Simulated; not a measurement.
A point defect in SiO2. A set of calculations on one system.

Supercell: a = 9.51 Å, b = 9.51 Å, c = 9.51 Å, α = 117.52°, β = 117.52°, γ = 94.36°.

All numbers below come from an electronic-structure code, DFT PBE, scalar-relativistic, plane waves, PAW.

Core electrons are frozen (PAW), so the maps are meaningful between the atoms, not at the nuclei.

## 1. The defect

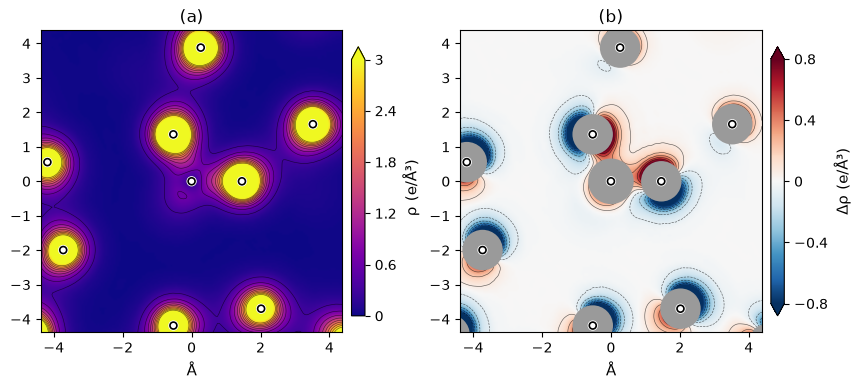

A point defect in SiO2, in a 48-site supercell (relaxed): (a) valence pseudo-density and (b) its difference from the perfect crystal, on a plane through the defect site (centre) and two of its neighbours; periodic copies of the defect may show near the edges. Circles mark nuclei; grey discs cover the cores in (b).

Host space group P4_32_12; k mesh 2×2×2, Gaussian smearing of 0.05 eV; spin-polarised. The defect started at one place with small seeded moments; other sites and spin states weren't tried.

Q: Which defect is it: interstitial Li, B on a silicon site or a silicon vacancy?

A: B on a silicon site: the site holds an atom whose density differs from that of its host twins. Counted by group (filled d shells left out), the cell holds 1 valence electron fewer than the perfect one.

## 2. Spin

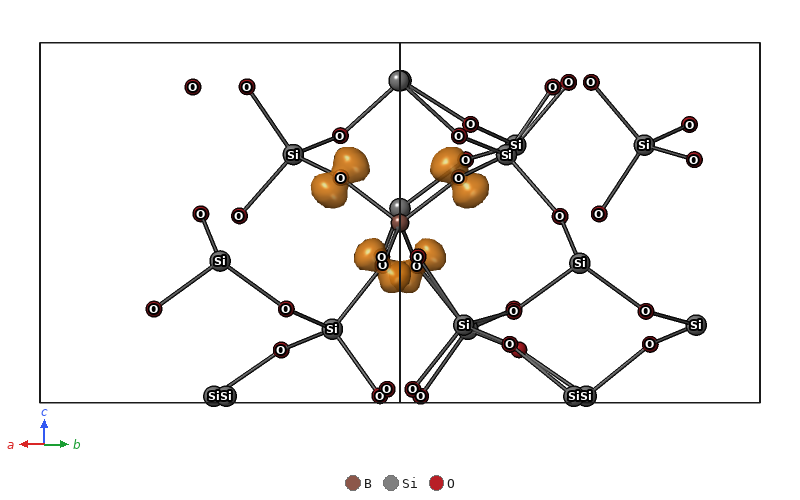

B on a silicon site in SiO2 (48-site supercell, relaxed). Spin density (up less down): orange surfaces at +0.15, none at −0.15 e/Å³, in the supercell (defect at the centre) seen along [110].

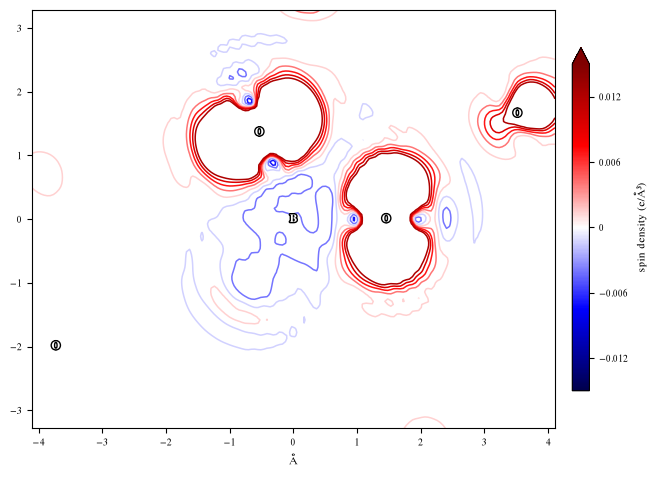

The same field as a map on a plane through the defect site (centre) and two of its neighbours; periodic copies of the defect may show near the edges.

Q: What does the spin density show?

A: The supercell carries 1.0 μB.
- The unpaired spin is localised: over 95 % of it stands above the even share that like atoms far from the site hold, and about 80 % lies on the five atoms within 1.5 Å of the site, out of 48. The largest shares are on four O atoms 1.5 Å from the site (80 % together).
- Shares are sums over atomic cells sized by the Bader volumes.
- Semilocal functionals tend to spread such a state over equivalent atoms; it may sit on fewer of them in truth.
- Semilocal functionals spread out holes in oxides and halides, where they can trap themselves on one or two anions.

## 3. States near the Fermi level

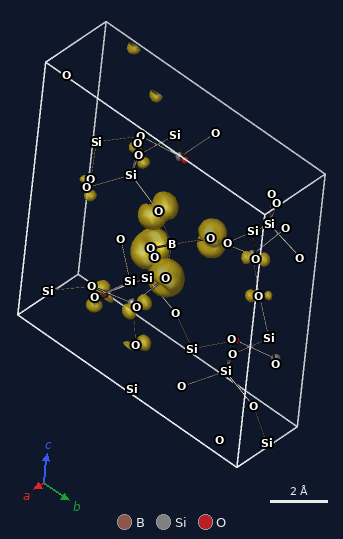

B on a silicon site in SiO2 (48-site supercell, relaxed). Density of the Kohn–Sham states between −0.25 and +0.25 eV from the Fermi level, scaled to one electron: yellow surface at 0.03 1/Å³, in the supercell (defect at the centre) seen slightly off an axis.

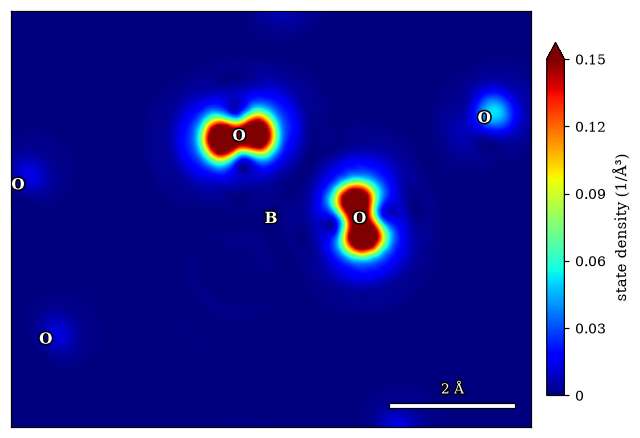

Second picture: a map on a plane through the defect site (centre) and two of its neighbours; periodic copies of the defect may show near the edges.

Q: Is this a localised defect state, and where does it sit?

A: The summed density of these states is localised: about 75 % of it stands above the even share that like atoms far from the site hold, and about 60 % lies on the five atoms within 1.5 Å of the site, out of 48. The largest shares are on two O atoms 1.5 Å from the site (35 % together) and two O atoms 1.5 Å from the site (25 % together).
Shares are sums over atomic cells sized by the Bader volumes.
Projected on a minimal set of atomic orbitals, a measure other than the cells, its character is O 2p (over 95 %).
The window holds 3.4 one-electron states a cell.
The perfect supercell's gap on this k mesh is 5.7 eV (semilocal functionals narrow gaps, and a coarse mesh can miss the band edges).

## 4. Changing the charge

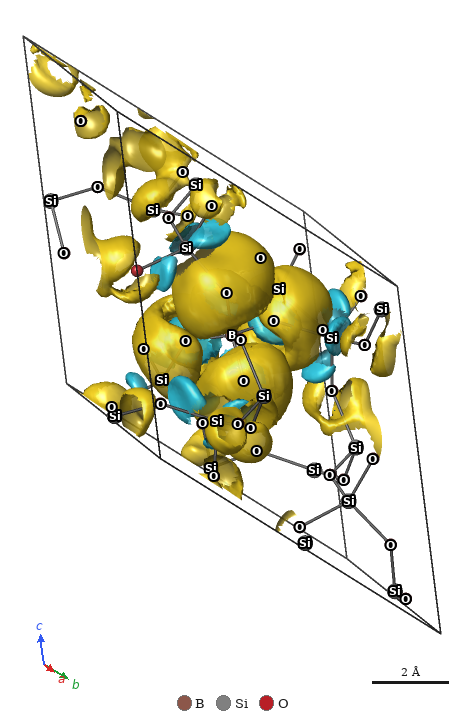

B on a silicon site in SiO2 (48-site supercell, charge −1 at the neutral defect's positions). Change of density from the neutral defect, for each electron added, positive where density is gained: yellow surfaces at +0.005 and cyan ones at −0.005 1/Å³, in the supercell (defect at the centre) seen slightly off an axis (the regions close to the nuclei are left out). Cores are masked to 0.7 Å (B), 0.8 Å (Si) and 0.6 Å (O).

Host space group P4_32_12; k mesh 2×2×2, Gaussian smearing of 0.05 eV; spin-polarised; the charge is compensated by a uniform background, with no correction for the cell's size. The defect started at one place with small seeded moments; other sites and spin states weren't tried.

Q: Does the defect hold the charge?

A: The map is the change of the whole density, so it holds the host's screening as well as the carrier: about 70 % of it stands above the even share that like atoms far from the site hold, and about 50 % lies on the five atoms within 1.5 Å of the site, out of 48. The largest shares are on four O atoms 1.5 Å from the site (50 % together).
- Shares are sums over atomic cells sized by the Bader volumes.
- The moment goes from 1.0 to 0.0 μB.
- The moment changes by about one μB, so the electron added is of one spin; this alone doesn't say whether it belongs to the defect or to a host band.

Timing: 5 timed runs behind this (inputs of 48 atoms) took 12 s to 6.8 min of wall time each (median 5.4 min), on 4 threads of Arm Neoverse N1. Launch command: `dft run input.yaml --threads 4 --pin off --max-ram 10240MiB --backend cpu --events-out ev --progress --plain --runs-dir out`. The machines were shared with other jobs. The program was a development build.
